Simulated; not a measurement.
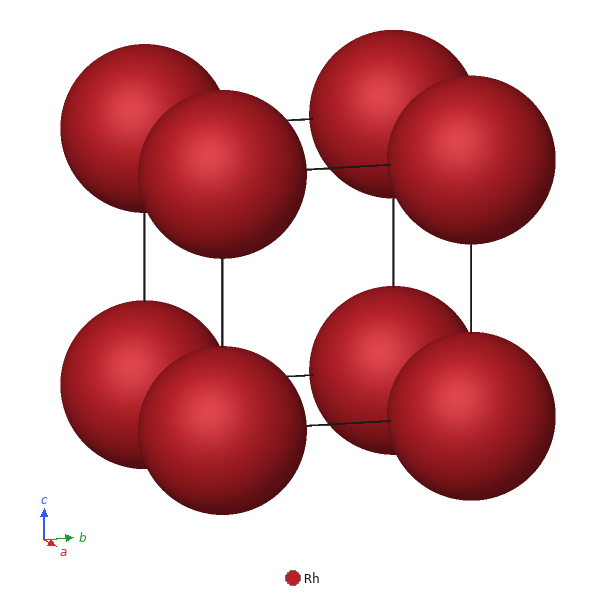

Spheres-only drawing of the structure, looking slightly off an axis. The edges of the conventional unit cell are marked.

> How many atoms are there in one cell?

1 (rhodium), counting shared atoms by their share.

> Give the crystal system and centring.

Primitive cubic.

> Determine the space group.

Pm-3m (No. 221), with Rh on 1a.

> Which prototype does it follow?

Simple cubic (α-Po type).

The structure comes from a structure as deposited in the Crystallography Open Database. The cell was then strained or its atoms displaced on purpose. A calculation with the program used it as input.

At this level of theory the run's own cell isn't at rest (compressed, at 48 GPa), so its distances can differ from those at equilibrium, the more so the softer the solid.

Cost: a run of the PBE single point behind this took 5.6 s of wall time on one thread of Arm Neoverse V1, with a peak memory of 0.35 GiB. The host was shared with other jobs. The program was a development build.
